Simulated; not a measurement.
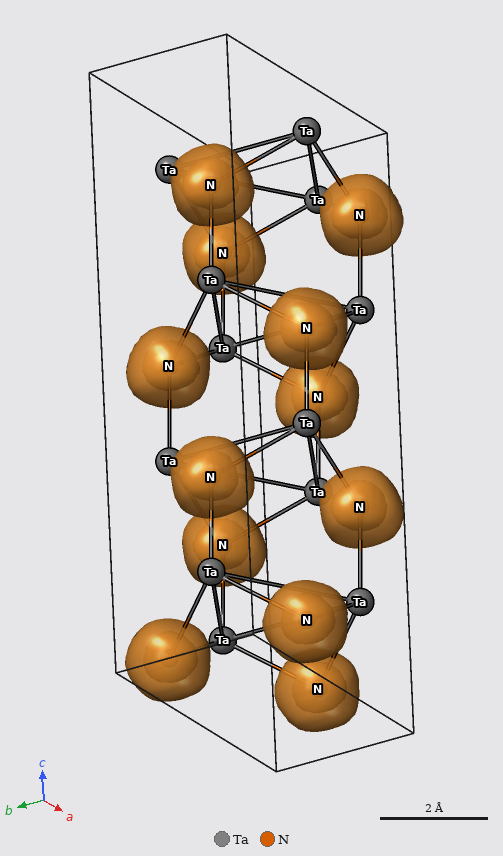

Figure 1: TaN. Isosurface of the ELF at 0.75 (orange), seen at an oblique angle. Only the valence region is drawn (cores and ρ < 0.01 e/Å³ removed). Sticks mark near contacts.

Space group Cm; not relaxed (largest force 2.0 eV/Å); computed pressure about −3 GPa in this cell.

The calculation used DFT LDA, scalar-relativistic, plane waves, PAW.

In a PAW calculation such maps are meaningful between the atoms, not at the nuclei.

Identify the bonds, lone pairs and shells in this picture.

The ELF exceeds this value in eight regions wrapped around N (the valence shell of each), counted in one cell of 16 atoms. Regions shared between cells count once. Along the contacts the grid gives the following. Ta–N (1.96 Å): the ELF peaks at about 0.85 in the valence shell of N, 0.6 Å from its nucleus, and drops to about 0.30 between the two atoms. Ta–Ta (3.10 Å): the ELF is about 0.30 at the midpoint.

Does the calculation give a band gap?

It has no gap at the Fermi level in this calculation; for some compounds with open d or f shells that is a failure of the functional, or of the magnetic order tried, and not a property.

The LDA single point behind this (8 atoms in its input) needed 30 s of wall time on 4 threads of Intel Xeon 6975P-C (Granite Rapids), with a peak memory of 1.7 GiB. Command: `dft run input.yaml --threads 4 --pin off --max-ram 8192MiB --backend cpu --events-out ev --progress --plain --runs-dir out`. The host was shared with other jobs. The program was a development build.
